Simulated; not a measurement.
# Single-point calculation, with input and output: Mg6NO6 (part 2 of 2)

Continued. System: Mg6NO6 (slab, 26 atoms in the cell). Method: DFT PBE+D3(BJ), scalar-relativistic, plane waves, PAW, no spin polarisation; cutoff 420 eV, 3×3×1 k-mesh, Gaussian smearing of 0.05 eV. The structure derives from an entry of the Crystallography Open Database. It belongs to a series of runs on one base structure; here: the whole at its places in the relaxed adsorbed structure.

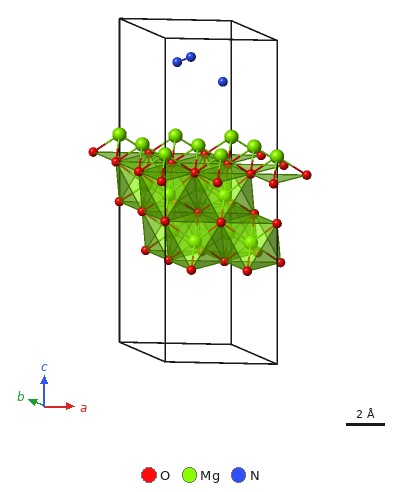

**Figure 1.** The input geometry (polyhedral view of the cell of the calculation, with the vacuum cut short, seen slightly off an axis; polyhedra are completed across the faces of the cell). An atom can appear more than once, as a periodic image.

## What the program printed, continued
```
SCF iter   1: F=—  HF=-30682.102764 eV  |F-HF|=—  |Δ(HF+E_count)|=         —  Δρ=2.19e-2  dr2=4.39e1  ethr=1.77e-3  p=0.683 e·Å  D=1.67e-1 V/Å  ΔV_dip=-4.03 eV  dr2_dipole=1.93e1  V_vac-E_F(+/−)=5.54/9.57 eV  ⟨swp⟩=9.2  Hψ=3163  notcnv=0  defer=67
efield: sawtooth ramp at fractional position 0.0289 (placed from the atoms, in the widest stretch of the axis that holds none; the zero of the levels goes with the place), width 0.0400; the density the first Hamiltonian is built on has a dipole p = 0.683 e·Å; the dipole correction subtracts the counter field D = 1.67e-1 V/Å, which shifts the + side's vacuum level by -4.03 eV against the − side's; the planar-averaged density in the ramp window peaks in size at 2.7e-5 e/Å³
preconditioner: auto → LDOS  [insulator: Δε(μ)=0.258 eV  Ē_g=12.699 eV  σ=0.050 eV  W_gap=0.83  n_scr=136 (ndim 8)  ℏωp=13.9 eV  f_vac=0.572  D(μ)=9.42/eV (n_scr^D=52)  ε∞_Penn≈2.2  β→1.0]
SCF iter   2: F=—  HF=-30874.947014 eV  |F-HF|=—  |Δ(HF+E_count)|=    1.93e2  Δρ=2.35e-1  dr2=7.37e3  ethr=1.77e-3  p=3.330 e·Å  D=8.16e-1 V/Å  ΔV_dip=-19.65 eV  dr2_dipole=6.80e3  V_vac-E_F(+/−)=-3.32/16.33 eV  ⟨swp⟩=7.8  Hψ=1708  notcnv=0  defer=88  recentre
SCF iter   3: F=—  HF=-30681.245801 eV  |F-HF|=—  |Δ(HF+E_count)|=    1.94e2  Δρ=4.47e-3  dr2=3.08e0  ethr=1.77e-3  p=0.766 e·Å  D=1.88e-1 V/Å  ΔV_dip=-4.52 eV  dr2_dipole=1.41e0  V_vac-E_F(+/−)=5.15/9.67 eV  ⟨swp⟩=4.2  Hψ=1432  notcnv=0  defer=94
SCF iter   4: F=—  HF=-30681.185219 eV  |F-HF|=—  |Δ(HF+E_count)|=   6.06e-2  Δρ=3.40e-3  dr2=1.91e0  ethr=1.52e-3  p=0.630 e·Å  D=1.55e-1 V/Å  ΔV_dip=-3.72 eV  dr2_dipole=1.11e0  V_vac-E_F(+/−)=6.00/9.73 eV  ⟨swp⟩=1.8  Hψ=752  notcnv=0  defer=94
SCF iter   5: F=—  HF=-30681.274422 eV  |F-HF|=—  |Δ(HF+E_count)|=   8.92e-2  Δρ=1.51e-2  dr2=1.04e1  ethr=9.48e-4  p=0.593 e·Å  D=1.45e-1 V/Å  ΔV_dip=-3.50 eV  dr2_dipole=3.13e0  V_vac-E_F(+/−)=6.33/9.84 eV  ⟨swp⟩=2.4  Hψ=750  notcnv=0  defer=92  recentre
SCF iter   6: F=—  HF=-30681.290891 eV  |F-HF|=—  |Δ(HF+E_count)|=   1.65e-2  Δρ=5.90e-3  dr2=4.16e0  ethr=9.48e-4  p=0.562 e·Å  D=1.38e-1 V/Å  ΔV_dip=-3.32 eV  dr2_dipole=2.38e0  V_vac-E_F(+/−)=6.57/9.89 eV  ⟨swp⟩=2.0  Hψ=615  notcnv=0  defer=92
SCF iter   7: F=—  HF=-30681.249318 eV  |F-HF|=—  |Δ(HF+E_count)|=   4.16e-2  Δρ=5.88e-3  dr2=3.16e0  ethr=9.48e-4  p=0.582 e·Å  D=1.43e-1 V/Å  ΔV_dip=-3.43 eV  dr2_dipole=1.84e0  V_vac-E_F(+/−)=6.56/10.00 eV  ⟨swp⟩=1.0  Hψ=735  notcnv=0  defer=92
SCF iter   8: F=—  HF=-30681.209601 eV  |F-HF|=—  |Δ(HF+E_count)|=   3.97e-2  Δρ=1.21e-2  dr2=9.83e0  ethr=9.48e-4  p=0.672 e·Å  D=1.65e-1 V/Å  ΔV_dip=-3.97 eV  dr2_dipole=3.33e0  V_vac-E_F(+/−)=6.10/10.07 eV  ⟨swp⟩=1.8  Hψ=580  notcnv=0  defer=92  recentre
SCF iter   9: F=—  HF=-30681.091725 eV  |F-HF|=—  |Δ(HF+E_count)|=   1.18e-1  Δρ=1.35e-3  dr2=2.02e-1  ethr=9.48e-4  p=0.685 e·Å  D=1.68e-1 V/Å  ΔV_dip=-4.04 eV  dr2_dipole=1.91e-1  V_vac-E_F(+/−)=5.98/10.03 eV  ⟨swp⟩=1.6  Hψ=742  notcnv=0  defer=92
SCF iter  10: F=—  HF=-30681.083713 eV  |F-HF|=—  |Δ(HF+E_count)|=   8.01e-3  Δρ=5.74e-3  dr2=2.32e0  ethr=1.00e-4  p=0.772 e·Å  D=1.89e-1 V/Å  ΔV_dip=-4.56 eV  dr2_dipole=7.61e-1  V_vac-E_F(+/−)=5.52/10.08 eV  ⟨swp⟩=2.2  Hψ=719  notcnv=0  defer=93  recentre
SCF iter  11: F=—  HF=-30681.071536 eV  |F-HF|=—  |Δ(HF+E_count)|=   1.22e-2  Δρ=9.33e-4  dr2=5.96e-2  ethr=1.00e-4  p=0.770 e·Å  D=1.89e-1 V/Å  ΔV_dip=-4.54 eV  dr2_dipole=6.16e-2  V_vac-E_F(+/−)=5.51/10.05 eV  ⟨swp⟩=1.0  Hψ=735  notcnv=0  defer=93
SCF iter  12: F=—  HF=-30681.116401 eV  |F-HF|=—  |Δ(HF+E_count)|=   4.49e-2  Δρ=1.07e-2  dr2=8.06e0  ethr=2.95e-5  p=0.945 e·Å  D=2.32e-1 V/Å  ΔV_dip=-5.58 eV  dr2_dipole=3.43e0  V_vac-E_F(+/−)=4.51/10.09 eV  ⟨swp⟩=2.6  Hψ=801  notcnv=0  defer=93  recentre
SCF iter  13: F=—  HF=-30681.084651 eV  |F-HF|=—  |Δ(HF+E_count)|=   3.18e-2  Δρ=7.94e-3  dr2=4.49e0  ethr=2.95e-5  p=0.935 e·Å  D=2.29e-1 V/Å  ΔV_dip=-5.52 eV  dr2_dipole=1.89e0  V_vac-E_F(+/−)=4.57/10.09 eV  ⟨swp⟩=1.0  Hψ=735  notcnv=0  defer=97
SCF iter  14: F=—  HF=-30681.075360 eV  |F-HF|=—  |Δ(HF+E_count)|=   9.29e-3  Δρ=4.76e-3  dr2=1.69e0  ethr=2.95e-5  p=0.917 e·Å  D=2.25e-1 V/Å  ΔV_dip=-5.41 eV  dr2_dipole=7.30e-1  V_vac-E_F(+/−)=4.63/10.04 eV  ⟨swp⟩=2.0  Hψ=600  notcnv=0  defer=97
SCF iter  15: F=—  HF=-30681.065347 eV  |F-HF|=—  |Δ(HF+E_count)|=   1.00e-2  Δρ=3.18e-3  dr2=7.31e-1  ethr=2.95e-5  p=0.927 e·Å  D=2.27e-1 V/Å  ΔV_dip=-5.47 eV  dr2_dipole=3.13e-1  V_vac-E_F(+/−)=4.58/10.05 eV  ⟨swp⟩=1.2  Hψ=540  notcnv=0  defer=97
SCF iter  16: F=—  HF=-30681.061449 eV  |F-HF|=—  |Δ(HF+E_count)|=   3.90e-3  Δρ=1.80e-3  dr2=2.32e-1  ethr=2.95e-5  p=0.933 e·Å  D=2.29e-1 V/Å  ΔV_dip=-5.50 eV  dr2_dipole=9.80e-2  V_vac-E_F(+/−)=4.55/10.06 eV  ⟨swp⟩=1.0  Hψ=538  notcnv=0  defer=97
SCF iter  17: F=—  HF=-30681.060136 eV  |F-HF|=—  |Δ(HF+E_count)|=   1.31e-3  Δρ=8.42e-4  dr2=4.98e-2  ethr=2.95e-5  p=0.936 e·Å  D=2.30e-1 V/Å  ΔV_dip=-5.53 eV  dr2_dipole=2.09e-2  V_vac-E_F(+/−)=4.54/10.07 eV  ⟨swp⟩=1.0  Hψ=660  notcnv=0  defer=97
SCF iter  18: F=—  HF=-30681.059854 eV  |F-HF|=—  |Δ(HF+E_count)|=   2.82e-4  Δρ=1.63e-4  dr2=1.13e-3  ethr=2.47e-5  p=0.936 e·Å  D=2.29e-1 V/Å  ΔV_dip=-5.52 eV  dr2_dipole=4.38e-4  V_vac-E_F(+/−)=4.54/10.07 eV  ⟨swp⟩=1.0  Hψ=613  notcnv=0  defer=97
SCF iter  19: F=—  HF=-30681.059832 eV  |F-HF|=—  |Δ(HF+E_count)|=   2.19e-5  Δρ=1.72e-4  dr2=1.60e-3  ethr=5.59e-7  p=0.936 e·Å  D=2.30e-1 V/Å  ΔV_dip=-5.53 eV  dr2_dipole=6.75e-4  V_vac-E_F(+/−)=4.54/10.07 eV  ⟨swp⟩=2.0  Hψ=684  notcnv=0  defer=97
SCF iter  20: F=—  HF=-30681.059829 eV  |F-HF|=—  |Δ(HF+E_count)|=   3.50e-6  Δρ=3.90e-5  dr2=2.29e-5  ethr=5.59e-7  p=0.936 e·Å  D=2.30e-1 V/Å  ΔV_dip=-5.52 eV  dr2_dipole=5.42e-6  V_vac-E_F(+/−)=4.54/10.07 eV  ⟨swp⟩=1.0  Hψ=538  notcnv=0  defer=97
SCF iter  21: F=—  HF=-30681.060173 eV  |F-HF|=—  |Δ(HF+E_count)|=   3.45e-4  Δρ=3.56e-5  dr2=8.03e-5  ethr=1.13e-8  p=0.936 e·Å  D=2.29e-1 V/Å  ΔV_dip=-5.52 eV  dr2_dipole=3.43e-5  V_vac-E_F(+/−)=4.54/10.07 eV  ⟨swp⟩=2.4  Hψ=762  notcnv=0  defer=97
SCF iter  22: F=—  HF=-30681.060175 eV  |F-HF|=—  |Δ(HF+E_count)|=   1.24e-6  Δρ=1.19e-5  dr2=5.10e-6  ethr=1.13e-8  p=0.936 e·Å  D=2.29e-1 V/Å  ΔV_dip=-5.52 eV  dr2_dipole=2.04e-6  V_vac-E_F(+/−)=4.54/10.07 eV  ⟨swp⟩=1.2  Hψ=539  notcnv=0  defer=97
SCF iter  23: F=—  HF=-30681.060175 eV  |F-HF|=—  |Δ(HF+E_count)|=   5.27e-7  Δρ=6.34e-6  dr2=5.97e-7  ethr=2.52e-9  p=0.936 e·Å  D=2.29e-1 V/Å  ΔV_dip=-5.52 eV  dr2_dipole=8.84e-8  V_vac-E_F(+/−)=4.54/10.07 eV  ⟨swp⟩=2.0  Hψ=583  notcnv=0  defer=97
SCF iter  24: F=-30681.060175 eV  HF=-30681.060175 eV  |F-HF|=1.68e-7  |Δ(HF+E_count)|=   1.50e-7  Δρ=2.47e-6  dr2=9.03e-8  ethr=4.95e-11  p=0.936 e·Å  D=2.29e-1 V/Å  ΔV_dip=-5.52 eV  dr2_dipole=9.77e-10  V_vac-E_F(+/−)=4.54/10.07 eV  ⟨swp⟩=22.0  Hψ=4444  notcnv=0
SCF 1 converged in 24 iterations: F = -30681.060175 eV  dr2 = 9.03e-8
  greatest PAW one-centre occupation: 1.000 electrons in one spin orbital (limit 2), on the Mg atom at site 13 (counted from 0), in its partial waves of l = 0
SCF converged after 24 iterations
Free energy (F): -30681.060175 eV
Harris-Foulkes:  -30681.060175 eV  (|F-HF|=1.68e-7)
Internal energy: -30681.026216 eV  (E = F + TS)
E sigma→0 (E₀):  -30681.043196 eV
Entropy (-TS):   -0.033959 eV (-1.306 meV/atom)
Fermi energy:    -1.138090 eV
Dipole field:    D = 0.229477 V/Å  (p = 0.936198 e·Å, saw-weighted, corrected)
Work function:   Φ+ = 4.5428 eV   Φ− = 10.0671 eV
Levels:          The Fermi level and band energies are counted from a zero that moves with the ramp; work functions are not
--- Per-component energies (eV) ---
  E_band       = -5777.701390
  E_kinetic    = 3285.800138
  E_local      = -226276.214184  (includes V_loc(G=0)·N_el)
  E_nonlocal   = 1814.678427
  E_hartree    = 108923.427365
  E_xc         = -1361.701542
  E_vxc        = -1741.811250  (∫ρ·V_xc dr)
  E_paw        = -5651.445340  (= ΣΔE_a)
  E_vpaw       = -785.972227  (= ΣTr[D̂ρ^β])
  E_aug_tail   = 0.029465  (compensation charges beyond the density's cutoff)
  E_efield     = 0.107418  (sawtooth field / dipole correction)
  E_vefield    = 78.956479  (∫n·V_field dr)
  E_ewald      = 88589.375264
  E_disp       = -5.083226  (pairwise vdW)
  E_smearing   = -0.033959  (= −TS)
  E_closure    = 0.000000  (closes the sum)
  Σ components = -30681.060175   (vs F -30681.060175, Δ=0.00e0)
--- Forces (eV/Å), atoms counted from 1 ---
  atom   1  O     -0.00000827    -0.00004986     1.29694188
  atom   2  O     -0.00011332     0.00008722     1.29740563
  atom   3  O     -0.00013277     0.00000196     1.29742639
  atom   4  O     -0.00002284     0.00001527     1.29805020
  atom   5  Mg     0.00043828    -0.00003666    -2.73717948
  atom   6  Mg    -0.00040015    -0.00003808    -2.73722231
  atom   7  Mg    -0.00029567     0.00050889    -2.73723254
  atom   8  Mg     0.00050114    -0.00043003    -2.73818395
  atom   9  O      0.00054000    -0.00157229     1.43988025
  atom  10  O     -0.00191374     0.00150265     1.44058511
  atom  11  O     -0.00074929     0.00021467     1.43729767
  atom  12  O      0.00145465     0.00057333     1.44043855
  atom  13  Mg     0.00043412    -0.00028597    -0.00001319
  atom  14  Mg    -0.00052461     0.00018967     0.00041935
  atom  15  Mg    -0.00065932     0.00043831     0.00061709
  atom  16  Mg     0.00047203    -0.00032482     0.00005222
  atom  17  O     -0.00010587     0.00006133     0.00083868
  atom  18  O      0.00037483     0.00018834    -0.00084820
  atom  19  O      0.00012562    -0.00043020    -0.00098246
  atom  20  O     -0.00021316     0.00016048     0.00103930
  atom  21  Mg    -0.00039389     0.00026394    -0.00008624
  atom  22  Mg     0.00012141    -0.00038300    -0.00050666
  atom  23  Mg     0.00036502     0.00011076    -0.00073619
  atom  24  Mg    -0.00021585     0.00013455     0.00119814
  atom  25  N      0.02730450    -0.02291069     0.01087770
  atom  26  N     -0.02640447     0.02202555    -0.01010762
  max |Σ_I F_I| component: 3.07e-5 eV/Å
--- Band table (eV; the first three rows and the last of 5) ---
  k-point 0: bands = ["-77.1467", "-77.1413", "-77.1388", "-77.1378", "-76.1107", "-76.1051", "-76.1050", "-76.1042", "-74.1821", "-74.1763", "-74.1762", "-74.1762", "-43.9417", "-43.9413", "-43.9394", "-43.8953", "-43.8950", "-43.8943", "-43.8933", "-43.8854", "-43.8819", "-43.8809", "-43.8804", "-43.8802", "-42.9025", "-42.9021", "-42.9020", "-42.8814", "-42.8688", "-42.8687", "-42.8680", "-42.8524", "-42.8521", "-42.8521", "-42.8376", "-42.8375", "-40.9774", "-40.9774", "-40.9773", "-40.9400", "-40.9272", "-40.9271", "-40.9271", "-40.9270", "-40.9270", "-40.9270", "-40.9124", "-40.9124", "-24.7348", "-21.0436", "-20.1554", "-20.1541", "-20.1521", "-19.9029", "-19.1586", "-19.1580", "-19.1575", "-16.8825", "-16.2825", "-16.2825", "-16.2824", "-10.1081", "-8.3029", "-8.3011", "-8.3009", "-8.1874", "-8.1625", "-8.0091", "-7.4290", "-7.4290", "-7.4289", "-6.8682", "-5.9957", "-5.9945", "-5.9936", "-5.7120", "-5.3308", "-5.3305", "-5.3300", "-5.0669", "-5.0663", "-5.0659", "-4.6608", "-4.6607", "-4.3588", "-4.3586", "-4.3585", "-3.6995", "-3.6995", "-3.1195", "-3.1194", "-3.1193", "-3.0393", "-1.7460", "-1.3616", "-1.3615", "-1.3614", "-1.1928", "-1.1928", "-1.1928", "-0.6805", "-0.6805", "0.6263", "0.6326", "0.6408", "1.2582", "1.3884", "1.7295", "1.8745", "1.8947", "2.0621", "3.0095", "3.6071", "4.2404", "5.1426", "5.2017", "5.2100", "5.2197", "5.8307", "5.8405", "5.8485", "6.6539", "6.9029", "6.9086", "6.9925", "7.1881", "7.4377"]
  k-point 1: bands = ["-77.1458", "-77.1414", "-77.1391", "-77.1382", "-76.1092", "-76.1063", "-76.1050", "-76.1044", "-74.1806", "-74.1777", "-74.1763", "-74.1762", "-43.9340", "-43.9323", "-43.9260", "-43.9033", "-43.9015", "-43.8962", "-43.8913", "-43.8910", "-43.8860", "-43.8838", "-43.8826", "-43.8813", "-42.8940", "-42.8936", "-42.8863", "-42.8783", "-42.8716", "-42.8688", "-42.8683", "-42.8607", "-42.8604", "-42.8537", "-42.8485", "-42.8412", "-40.9689", "-40.9688", "-40.9612", "-40.9369", "-40.9356", "-40.9356", "-40.9303", "-40.9287", "-40.9271", "-40.9270", "-40.9234", "-40.9161", "-24.7347", "-20.8384", "-20.3952", "-20.1631", "-20.1608", "-19.7316", "-19.3609", "-19.1599", "-19.1599", "-16.7424", "-16.4433", "-16.2831", "-16.2831", "-10.1152", "-8.1836", "-8.1690", "-7.9065", "-7.9051", "-7.6913", "-7.6054", "-7.1643", "-7.1362", "-7.1361", "-6.8456", "-6.1599", "-6.1590", "-6.1562", "-6.1303", "-5.8632", "-5.8619", "-5.1948", "-5.1746", "-4.9901", "-4.9900", "-4.9848", "-4.8750", "-4.8745", "-4.8407", "-4.7375", "-4.2046", "-3.8759", "-2.8533", "-2.8532", "-2.6304", "-2.4552", "-1.6121", "-1.6113", "-1.6113", "-1.4500", "-1.4247", "-1.3207", "-1.3205", "-1.1213", "-1.0707", "-0.8150", "0.2149", "0.2231", "1.3356", "1.4234", "2.6634", "3.2556", "3.2819", "3.5928", "3.8653", "4.3333", "4.8837", "5.0843", "5.4851", "5.7209", "5.7379", "5.8248", "6.0758", "6.0865", "6.1242", "6.4722", "6.8646", "6.8885", "7.0532", "7.1621"]
  k-point 2: bands = ["-77.1459", "-77.1410", "-77.1397", "-77.1378", "-76.1092", "-76.1063", "-76.1050", "-76.1044", "-74.1806", "-74.1777", "-74.1763", "-74.1762", "-43.9345", "-43.9318", "-43.9260", "-43.9036", "-43.9010", "-43.8964", "-43.8914", "-43.8913", "-43.8855", "-43.8836", "-43.8834", "-43.8809", "-42.8940", "-42.8936", "-42.8863", "-42.8783", "-42.8716", "-42.8688", "-42.8683", "-42.8607", "-42.8604", "-42.8537", "-42.8485", "-42.8412", "-40.9689", "-40.9688", "-40.9612", "-40.9369", "-40.9356", "-40.9355", "-40.9303", "-40.9287", "-40.9272", "-40.9270", "-40.9234", "-40.9161", "-24.7347", "-20.8384", "-20.3952", "-20.1631", "-20.1608", "-19.7316", "-19.3609", "-19.1601", "-19.1598", "-16.7424", "-16.4433", "-16.2831", "-16.2831", "-10.1119", "-8.1831", "-8.1716", "-7.9065", "-7.9049", "-7.6912", "-7.6055", "-7.1643", "-7.1362", "-7.1361", "-6.8525", "-6.1599", "-6.1589", "-6.1562", "-6.1303", "-5.8632", "-5.8620", "-5.1949", "-5.1745", "-4.9901", "-4.9900", "-4.9848", "-4.8750", "-4.8745", "-4.8407", "-4.7375", "-4.2046", "-3.8759", "-2.8533", "-2.8533", "-2.6304", "-2.4546", "-1.6121", "-1.6113", "-1.6113", "-1.4499", "-1.4247", "-1.3207", "-1.3205", "-1.1191", "-1.0707", "-0.8150", "0.2076", "0.2269", "1.3597", "1.4365", "2.6609", "3.2543", "3.2925", "3.5824", "3.8617", "4.3294", "4.8644", "5.0976", "5.4999", "5.7109", "5.7408", "5.8140", "6.0722", "6.0886", "6.1220", "6.4638", "6.7548", "6.9498", "7.0433", "7.1673"]
  k-point 4: bands = ["-77.1458", "-77.1415", "-77.1387", "-77.1384", "-76.1092", "-76.1063", "-76.1051", "-76.1044", "-74.1806", "-74.1777", "-74.1763", "-74.1762", "-43.9340", "-43.9325", "-43.9259", "-43.9031", "-43.9016", "-43.8962", "-43.8913", "-43.8910", "-43.8862", "-43.8838", "-43.8820", "-43.8817", "-42.8941", "-42.8935", "-42.8863", "-42.8783", "-42.8716", "-42.8688", "-42.8683", "-42.8607", "-42.8604", "-42.8537", "-42.8485", "-42.8412", "-40.9689", "-40.9688", "-40.9612", "-40.9369", "-40.9356", "-40.9356", "-40.9303", "-40.9287", "-40.9272", "-40.9270", "-40.9234", "-40.9161", "-24.7347", "-20.8384", "-20.3952", "-20.1623", "-20.1617", "-19.7316", "-19.3609", "-19.1605", "-19.1594", "-16.7424", "-16.4433", "-16.2831", "-16.2831", "-10.1200", "-8.1840", "-8.1667", "-7.9064", "-7.9050", "-7.6913", "-7.6054", "-7.1642", "-7.1363", "-7.1362", "-6.8377", "-6.1595", "-6.1592", "-6.1562", "-6.1303", "-5.8629", "-5.8621", "-5.1949", "-5.1745", "-4.9905", "-4.9896", "-4.9848", "-4.8749", "-4.8747", "-4.8407", "-4.7375", "-4.2046", "-3.8759", "-2.8533", "-2.8532", "-2.6304", "-2.4566", "-1.6121", "-1.6113", "-1.6113", "-1.4502", "-1.4247", "-1.3207", "-1.3206", "-1.1247", "-1.0707", "-0.8149", "0.2245", "0.2328", "1.3811", "1.4444", "2.6535", "3.2475", "3.2781", "3.5940", "3.8385", "4.3400", "4.8465", "5.0019", "5.3648", "5.7159", "5.7364", "5.8305", "6.0737", "6.0841", "6.1490", "6.4404", "6.7630", "6.8111", "7.0562", "7.1445"]
```

## Key numbers

| quantity | value |
| --- | --- |
| outcome | converged |
| electrons treated | 202 |
| free energy | −30681.0602 eV |
| work function, top face | 4.54 eV |
| work function, bottom face | 10.07 eV |
| Fermi energy | −1.138 eV |
| gap on the k-point mesh | none (metallic) |
| work function (upper face) | 4.54 eV |
| largest force (length of the vector) | 2.738 eV/Å |
| hardware | 4 threads of Arm Neoverse V1, 24 GiB of memory available, shared host |
| wall time | 30 s (CPU time 1.9 min) |
| peak memory | 1.9 GiB |
